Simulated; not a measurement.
```
In Te
1.0
     8.18454    0.00000    0.00000
     0.00000    8.18454    0.00000
     0.00000    0.00000    7.01452
In Te
8 8
Direct
  0.00000 0.00000 0.75000
  0.50000 0.50000 0.25000
  0.00000 0.00000 0.25000
  0.50000 0.50000 0.75000
  0.50000 0.00000 0.25000
  0.00000 0.50000 0.75000
  0.00000 0.50000 0.25000
  0.50000 0.00000 0.75000
  0.18981 0.68981 0.00000
  0.68981 0.18981 0.50000
  0.31019 0.18981 0.00000
  0.81019 0.68981 0.50000
  0.18981 0.31019 0.50000
  0.68981 0.81019 0.00000
  0.81019 0.31019 0.00000
  0.31019 0.81019 0.50000
```

Space group I4/mcm; a structure from a database of computed crystals, not necessarily the ambient phase.

Level of theory: DFT LDA, scalar-relativistic, plane waves, PAW.

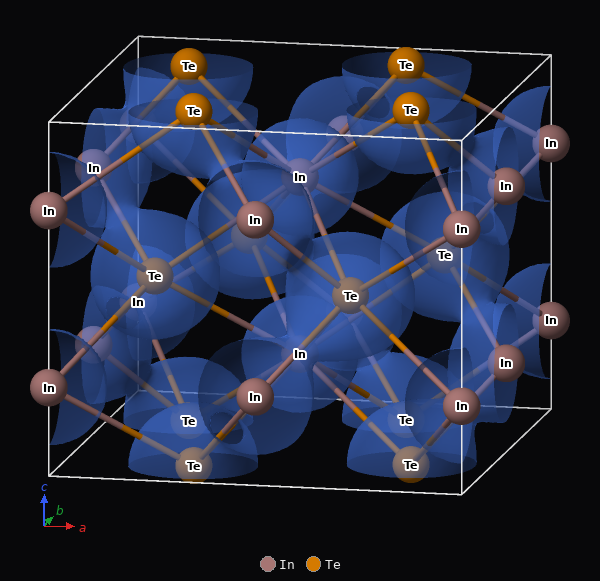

InTe. Isosurface of the valence pseudo-density at 0.3 e/Å³ (blue), seen slightly off an axis. Sticks mark near contacts.

Question: What does this surface tell about the bonding?

Answer: At this value the density is joined into chains; it holds about 80 % of the electrons treated as valence (semicore included). It bridges the shortest In–Te (2.81 Å) contacts, where the density stays above the isovalue. On the grid the lowest density along these lines, outside the cores, is 0.35 e/Å³ (In–Te, 2.81 Å).

The LDA cell relaxation behind this (8 atoms in its input) took 3.7 min (wall time) on 2 threads of Intel Xeon at 2.5 GHz (Skylake/Cascade Lake), with a peak memory of 0.84 GiB. The command was `dft run input.yaml --threads 2 --pin off --max-ram 5120MiB --backend cpu --events-out ev --progress --plain --runs-dir out`. The host was shared, so the time is rough. The program was a development build.
